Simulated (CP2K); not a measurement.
## CrSe$_{2}$: 6 runs along one coordinate

System: CrSe$_{2}$ (P-3m1, 3 atoms in the cell).
Method: Kohn-Sham DFT of a periodic cell, PBE, GTH-PBE with UZH-TZVP basis (short-range sets on d metals), spin-polarised (CP2K 2026.2).

The 6 runs differ only in the geometry, by an even scaling of the cell at fixed fractional positions. The structure derives from a Materials Project entry.

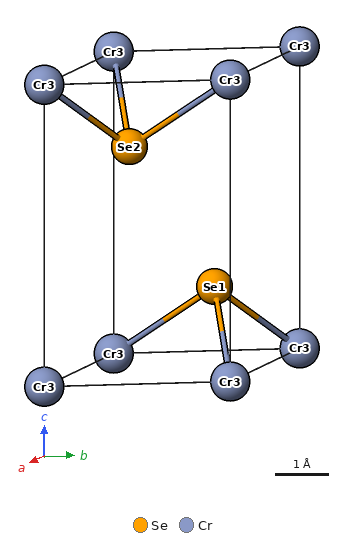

Figure 1. The structure of run 4 (ball-and-stick view of the cell of the calculation, seen slightly off an axis; atoms are numbered from 1 in the order of the input). An atom can appear more than once, as a periodic image.

### Input of run 4
```
&GLOBAL
  PROJECT crse2_eos
  RUN_TYPE ENERGY_FORCE
  PRINT_LEVEL LOW
&END GLOBAL
&FORCE_EVAL
  METHOD QS
  STRESS_TENSOR ANALYTICAL
  &DFT
    BASIS_SET_FILE_NAME BASIS_MOLOPT_UZH
    BASIS_SET_FILE_NAME BASIS_MOLOPT_UCL
    POTENTIAL_FILE_NAME POTENTIAL_UZH
    UKS T
    MULTIPLICITY 5
    WFN_RESTART_FILE_NAME previous-RESTART.kp
    &MGRID
      CUTOFF 500
      REL_CUTOFF 60
      NGRIDS 4
    &END MGRID
    &QS
      METHOD GPW
      EPS_DEFAULT 1.0E-10
    &END QS
    &KPOINTS
      SCHEME MONKHORST-PACK 9 9 5
      GAMMA_CENTERED T
      SYMMETRY T
      SYMMETRY_BACKEND SPGLIB
    &END KPOINTS
    &SCF
      SCF_GUESS RESTART
      EPS_SCF 1.0E-6
      MAX_SCF 150
      ADDED_MOS 15 19
      CHOLESKY OFF
      EPS_EIGVAL 1.0E-7
      &DIAGONALIZATION ON
        ALGORITHM STANDARD
      &END DIAGONALIZATION
      &MIXING ON
        METHOD PULAY_MIXING
        ALPHA 0.4
        BETA 1.5
        NBUFFER 6
      &END MIXING
      &SMEAR ON
        METHOD FERMI_DIRAC
        ELECTRONIC_TEMPERATURE [K] 580.226
      &END SMEAR
    &END SCF
    &XC
      &XC_FUNCTIONAL PBE
      &END XC_FUNCTIONAL
    &END XC
    &PRINT
      &KPOINTS ON
      &END KPOINTS
      &MULLIKEN ON
      &END MULLIKEN
      &MO ON
        ENERGIES T
        OCCUPATION_NUMBERS T
        &EACH
          QS_SCF 0
        &END EACH
        ADD_LAST NUMERIC
      &END MO
    &END PRINT
  &END DFT
  &SUBSYS
    &CELL
      A 3.5514311587 0.0000000000 0.0000000000
      B -1.7757155794 3.0756296032 0.0000000000
      C 0.0000000000 0.0000000000 5.8112599430
      PERIODIC XYZ
    &END CELL
    &COORD
      SCALED
      Se  0.3333333333 0.6666666667 0.2471489900
      Se  0.6666666667 0.3333333333 0.7528510100
      Cr  0.0000000000 0.0000000000 0.0000000000
    &END COORD
    &KIND Se
      BASIS_SET TZVP-MOLOPT-PBE-GTH-q6
      POTENTIAL GTH-PBE-q6
    &END KIND
    &KIND Cr
      BASIS_SET TZVP-MOLOPT-SR-GTH-q14
      POTENTIAL GTH-PBE-q14
      POTENTIAL_FILE_NAME GTH_POTENTIALS
      MAGNETIZATION 3.0
    &END KIND
    &PRINT
      &ATOMIC_COORDINATES ON
      &END ATOMIC_COORDINATES
      &CELL ON
      &END CELL
    &END PRINT
  &END SUBSYS
  &PRINT
    &FORCES ON
    &END FORCES
    &STRESS_TENSOR ON
    &END STRESS_TENSOR
  &END PRINT
&END FORCE_EVAL
```

Command:
```bash
OMP_NUM_THREADS=2 cp2k.psmp -i crse2_eos.inp -o crse2_eos.out
```

Run 3 differs from it as follows:
```diff
-      A 3.5514311587 0.0000000000 0.0000000000
-      B -1.7757155794 3.0756296032 0.0000000000
-      C 0.0000000000 0.0000000000 5.8112599430
+      A 3.5043867962 0.0000000000 0.0000000000
+      B -1.7521933981 3.0348879901 0.0000000000
+      C 0.0000000000 0.0000000000 5.7342805486
```

### Results, with one run withheld

| run | volume per atom (Å³) | free energy per atom, from the lowest run given (meV) | pressure (GPa) |
| --- | --- | --- | --- |
| 1 | 19.499 | 36.40 | 7.46 |
| 2 | 19.914 | 19.91 | 5.31 |
| 3 | 20.329 | ? | ? |
| 4 | 21.159 | 0.00 | 0.09 |
| 5 | 21.573 | 1.66 | −1.31 |
| 6 | 21.988 | 6.69 | −2.56 |

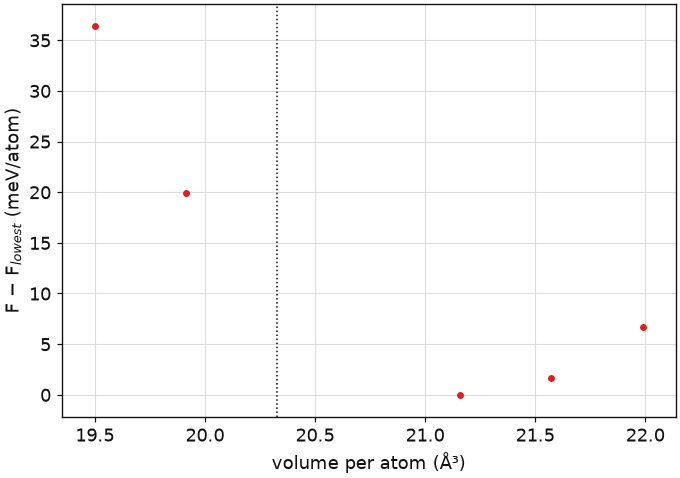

Figure 2. Free energy per atom of the runs given; the dotted line marks run 3.

Estimate the energy of run 3 from the others.

A cubic polynomial in V^(−2/3) (the Birch–Murnaghan form), fitted to the 5 runs given, misses them by at most 0.02 meV per atom. With x = V^(−2/3) − 0.13226 Å⁻², it reads F = 1.7761 + 2153 x + 6.5884e+05 x² + 1.1043e+06 x³ (meV per atom). At run 3 it gives 8.69 meV per atom, and the run itself gives 8.69. The slope of the fit gives a pressure −dF/dV of 3.38 GPa there, and the run prints 3.38 GPa. The fit has its minimum at 21.183 Å³ per atom, where V d²F/dV² gives 74.9 GPa. Cell shape and fractional positions are held, so this is the stiffness under even scaling; the relaxed bulk modulus wasn't computed and can be far lower in a crystal of layers, chains or molecules like this one.

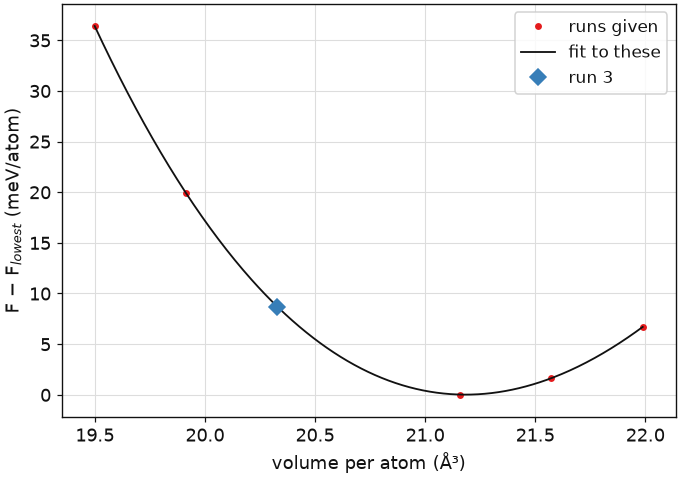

Figure 3. The fit and the withheld run.

### Some lines of the output (run 3)
```
[...]
 CELL| Volume [angstrom^3]:                                            60.986490
 CELL_REF| Volume [angstrom^3]:                                        60.986490
                        Smear method:                                FERMI_DIRAC
  Step     Update method      Time    Convergence         Total energy    Change
  Fermi energy:                                                 0.22239146832222
  Total energy:                                              -105.75471238629530
  Total energy (extrapolated to T->0):                       -105.75443825823569
 MO| E(Fermi):            0.222391 a.u.          6.051580 eV
 MO| Band gap:            0.003824 a.u.          0.104063 eV
 MO| Band gap:            0.003030 a.u.          0.082442 eV
 MO| Band gap:            0.012490 a.u.          0.339871 eV
 MO| Band gap:            0.014958 a.u.          0.407031 eV
 MO| Band gap:            0.025184 a.u.          0.685283 eV
```

Timing: 6 timed runs behind this (PBE single point; inputs of 3 atoms) took 49 to 57 s of wall time each (median 52 s), on 2 threads of Arm Neoverse V2. The hosts were shared, so the times are rough.
